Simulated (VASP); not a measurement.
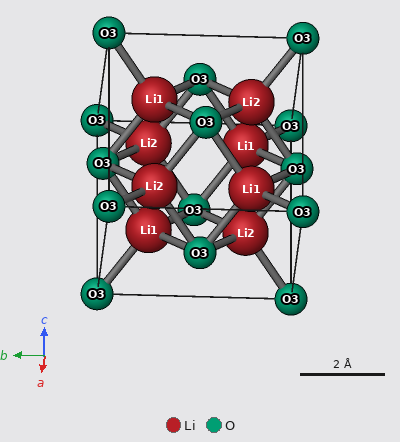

Fig. 1: The structure (ball-and-stick view of the cell 4 times as large as that of the calculation, set on its symmetry axes, seen at an oblique angle; atoms are numbered from 1 in the order of the input).

**From Li2O to Li2S**

System: Li2O (Fm-3m, 3 atoms in the cell).
Method of run A: Kohn-Sham DFT of a periodic cell, PBE, VASP PAW PBE potentials, recommended, no spin polarisation (VASP 6.6.1).
System of run B: Li2S (3 atoms in the cell).

On run A: The structure derives from a Materials Project entry. On run B: The structure derives from a Materials Project entry. It belongs to a series of runs on one base structure; here: Na -> Li on all its sites, cell and atoms relaxed. 

**INCAR, run A**
```
  PREC = Accurate
  ENCUT = 520
  EDIFF = 1E-6
  ISMEAR = 0
  SIGMA = 0.02
  LREAL = F
  LASPH = T
  NELM = 100
  ALGO = Normal
  ISIF = 2
  LWAVE = F
  LCHARG = F
  GGA = PE
  NBANDS = 13
```

**KPOINTS, run A**
```
regular mesh
0
Gamma
  8 8 8
```

**POSCAR, run A**
```
Li2O
1.0
    0.0000000000      2.3132592040      2.3132592040
    2.3132592040      0.0000000000      2.3132592040
    2.3132592040      2.3132592040      0.0000000000
Li O
2 1
Direct
    0.2500000000      0.2500000000      0.2500000000
    0.7500000000      0.7500000000      0.7500000000
    0.0000000000      0.0000000000      0.0000000000
```

Command:
```bash
cat potpaw_PBE.64/Li_sv/POTCAR potpaw_PBE.64/O/POTCAR > POTCAR
mpirun -np 1 vasp_std > vasp.out
```

Hardware: 1 thread of Intel Xeon (Sapphire Rapids), 256 GiB of memory available, shared host.

**OSZICAR and lines of OUTCAR (run A)**
```
N       E                     dE             d eps       ncg     rms          rms(c)
DAV:   1     0.449867877786E+02    0.44987E+02   -0.58145E+03   754   0.990E+02
DAV:   2    -0.108065303656E+02   -0.55793E+02   -0.53891E+02   960   0.222E+02
DAV:   3    -0.160565613591E+02   -0.52500E+01   -0.52094E+01  1353   0.487E+01
DAV:   4    -0.161241358445E+02   -0.67574E-01   -0.67571E-01   878   0.696E+00
DAV:   5    -0.161246230945E+02   -0.48725E-03   -0.48725E-03  1125   0.446E-01    0.748E+00
DAV:   6    -0.143829675524E+02    0.17417E+01   -0.84381E+00   794   0.152E+01    0.285E+00
DAV:   7    -0.143492503668E+02    0.33717E-01   -0.19232E-01   942   0.296E+00    0.150E+00
DAV:   8    -0.143488940155E+02    0.35635E-03   -0.66858E-02   927   0.249E+00    0.443E-01
DAV:   9    -0.143468799327E+02    0.20141E-02   -0.58954E-03   927   0.619E-01    0.134E-01
DAV:  10    -0.143472691683E+02   -0.38924E-03   -0.87765E-04   884   0.218E-01    0.519E-02
DAV:  11    -0.143472487581E+02    0.20410E-04   -0.42997E-05  1006   0.677E-02    0.134E-02
DAV:  12    -0.143472522734E+02   -0.35153E-05   -0.68440E-06   906   0.248E-02    0.803E-03
DAV:  13    -0.143472514219E+02    0.85149E-06   -0.32387E-06   944   0.152E-02
   1 F= -.14347251E+02 E0= -.14347251E+02  d E =-.134385E-22
[... from OUTCAR:]
  free energy    TOTEN  =       -14.34725142 eV
  energy without entropy =      -14.34725142  energy(sigma->0) =      -14.34725142
 E-fermi :   1.4486     XC(G=0):  -9.7328     alpha+bet :-15.1085
  free  energy   TOTEN  =       -14.3472514219 eV
  energy  without entropy=      -14.3472514219  energy(sigma->0) =      -14.34725142
```

For run B the input was changed thus:
```diff
+  EDIFF = 1E-7
+  LCHARG = T
+  LELF = T
+  LVHAR = T
-  EDIFF = 1E-6
-  LCHARG = F
-regular mesh
+k-points
-Li2O
+Li2S
-    0.0000000000      2.3132592040      2.3132592040
-    2.3132592040      0.0000000000      2.3132592040
-    2.3132592040      2.3132592040      0.0000000000
-Li O
+    0.0000000000      2.8522645846      2.8522645846
+    2.8522645846      0.0000000000      2.8522645846
+    2.8522645846      2.8522645846      0.0000000000
+Li S
```

What does this change do to the results?

The total energies belong to different systems, so their difference says nothing on which is more stable or more accurate. The gap on the mesh goes from 4.96 to 3.39 eV. The volume per atom goes from 8.25 to 15.47 Å³. The SCF takes 14 iterations against 13. The plane waves at Γ go from 684.0 to 1283.0. On the same kind of shared host run B took about 3.2 times as long.

**OSZICAR and lines of OUTCAR (run B)**
```
N       E                     dE             d eps       ncg     rms          rms(c)
DAV:   1     0.457928403039E+02    0.45793E+02   -0.54572E+03   754   0.902E+02
DAV:   2    -0.445246892692E+01   -0.50245E+02   -0.47649E+02   912   0.190E+02
DAV:   3    -0.121569104667E+02   -0.77044E+01   -0.76529E+01  1460   0.479E+01
DAV:   4    -0.122967129408E+02   -0.13980E+00   -0.13978E+00  1013   0.990E+00
DAV:   5    -0.123001082418E+02   -0.33953E-02   -0.33952E-02  1213   0.115E+00    0.386E+00
DAV:   6    -0.120006201143E+02    0.29949E+00   -0.50852E-01   898   0.283E+00    0.289E+00
DAV:   7    -0.119851540974E+02    0.15466E-01   -0.13660E-01  1052   0.165E+00    0.180E+00
DAV:   8    -0.119964270591E+02   -0.11273E-01   -0.29570E-02   979   0.934E-01    0.787E-01
DAV:   9    -0.119958503165E+02    0.57674E-03   -0.10073E-03  1027   0.190E-01    0.487E-01
DAV:  10    -0.119960233440E+02   -0.17303E-03   -0.15892E-03   829   0.197E-01    0.293E-01
DAV:  11    -0.119960064983E+02    0.16846E-04   -0.10428E-04  1102   0.681E-02    0.104E-01
DAV:  12    -0.119960091490E+02   -0.26507E-05   -0.27350E-06   974   0.129E-02    0.782E-02
DAV:  13    -0.119960118130E+02   -0.26640E-05   -0.11996E-05   924   0.178E-02    0.295E-03
DAV:  14    -0.119960118341E+02   -0.21115E-07   -0.74796E-07  1008   0.688E-03
   1 F= -.11996012E+02 E0= -.11996012E+02  d E =-.367236E-30
[... from OUTCAR:]
  free energy    TOTEN  =       -11.99601183 eV
  energy without entropy =      -11.99601183  energy(sigma->0) =      -11.99601183
 E-fermi :   1.5992     XC(G=0):  -8.4942     alpha+bet :-10.8563
  free  energy   TOTEN  =       -11.9960118341 eV
  energy  without entropy=      -11.9960118341  energy(sigma->0) =      -11.99601183
```

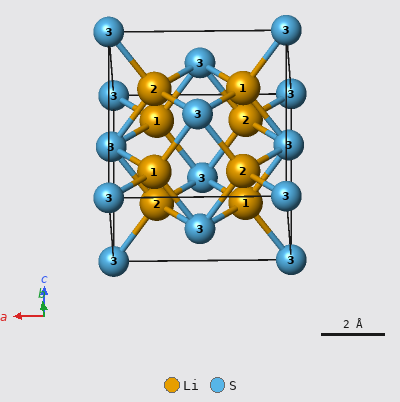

Fig. 2: The input structure of run B (ball-and-stick view of the cell 4 times as large as that of the calculation, set on its symmetry axes, seen at an oblique angle; atoms are numbered from 1 in the order of the input).

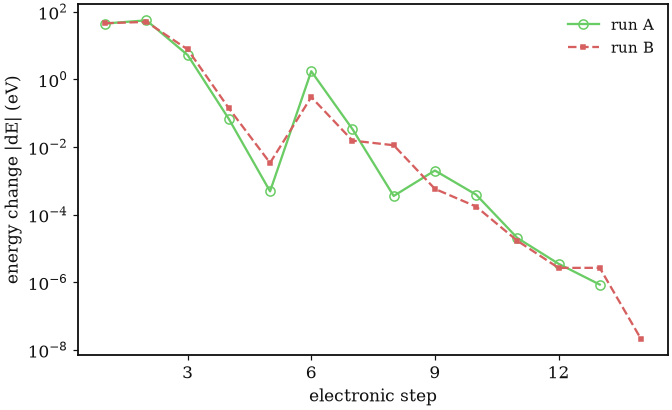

Fig. 3: Convergence of the two runs: energy change |dE| against the electronic step. Run A takes 13 steps in all, and run B takes 14.

**The two runs side by side**

| quantity | run A | run B |
| --- | --- | --- |
| outcome | converged | converged |
| free energy per atom (eV) | −4.7824 | −3.9987 |
| gap on the mesh (eV) | 4.96 | 3.39 |
| pressure (GPa) | −0.03 | −0.07 |
| volume per atom (Å³) | 8.25 | 15.47 |
| largest force (eV/Å) | 0.000 | 0.000 |
| SCF iterations | 13 | 14 |
| irreducible k-points | 29 | 29 |
| plane waves at Γ | 684 | 1283 |

Cost: of two timed runs behind this (PBE single point; inputs of 3 atoms), the shorter needed 5.3 s of wall time and the longer 17 s, on one MPI rank of Intel Xeon Platinum 8488C (Sapphire Rapids). The machines were shared with other jobs.
